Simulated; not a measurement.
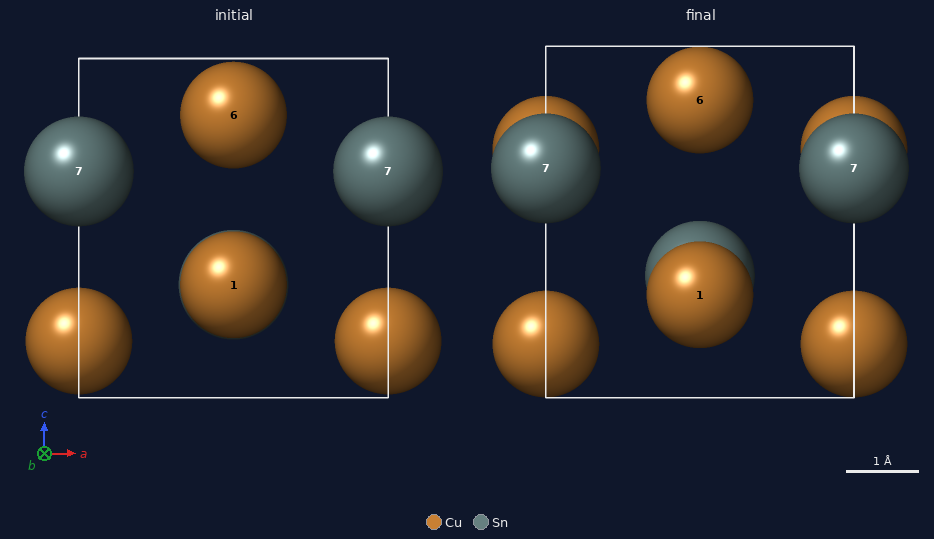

The structure of solid Cu$_{3}$Sn (set up in Pmmn) before (left) and after (right) a relaxation, at one scale.

Style: spheres-only. Shown: the cell of the calculation, along the b axis.

Case: dispersion relaxed: none.

Computed with DFT PBE, scalar-relativistic, plane waves, PAW.

Input file:
```yaml
crystal:
  lattice:
    - [4.32, 0.0, 0.0]
    - [0.0, 5.49, 0.0]
    - [0.0, 0.0, 4.74]
  atoms:
    - { symbol: Cu, position: [0.5, 0.0, 0.333] }
    - { symbol: Cu, position: [0.0, 0.5, 0.667] }
    - { symbol: Cu, position: [0.0, 0.25, 0.167] }
    - { symbol: Cu, position: [0.0, 0.75, 0.167] }
    - { symbol: Cu, position: [0.5, 0.75, 0.833] }
    - { symbol: Cu, position: [0.5, 0.25, 0.833] }
    - { symbol: Sn, position: [0.0, 0.0, 0.667] }
    - { symbol: Sn, position: [0.5, 0.5, 0.333] }
basis:
  ecutwfc: 420
kpoints:
  mp_grid: { grid: [8, 8, 8] }
hamiltonian:
  xc: pbe
scf:
  occupations: { method: gaussian, width: 0.1 }
output:
  forces: true
  stress: true
  eigenvalues: true
relax:
  adjacent_minimum: "off"
  f_tol: 0.01
  max_steps: 60
  cell: { stress_tol: 0.05 }
```

Launched with:
```bash
dft run input.yaml --threads 2 --pin off --max-ram 5120MiB --backend cpu --events-out ev --progress --plain --runs-dir out
```

Summarise the run.

Answer. The run was cut off at its time limit before it had confirmed the relaxation, so the last structure need not be the relaxed one. After 5 geometry steps the energy has fallen by 21.3 meV per atom. Largest force component: 0.54 eV/Å at the start, 0.007 eV/Å at the end. The pressure goes from 4.55 to −0.10 GPa. The largest moves relative to the cell, 0.20 Å, are those of Cu1 and Cu2. Cu2 goes along +c. Largest moves by element: Cu 0.20 Å, Sn 0.07 Å. Cell: a 4.320 → 4.304 Å (−0.4 %), b 5.490 → 5.546 Å (+1.0 %), c 4.740 → 4.909 Å (+3.6 %). Volume +4.2 %. Near-neighbour distances that change, for instance: Cu1–Cu5 2.739 → 3.065 Å, Cu1–Cu5 (another image) 2.739 → 2.603 Å, Cu1–Sn7 2.678 → 2.784 Å, Cu3–Cu4 2.745 → 2.821 Å. The space group stays Pmmn (No. 59).

Run time: the PBE cell relaxation behind this (8 atoms in its input) was stopped at its time limit after 9.2 min of wall time on 2 threads of Arm Neoverse N1, with a peak memory of 1.1 GiB. The host was shared, and the program was a development build.
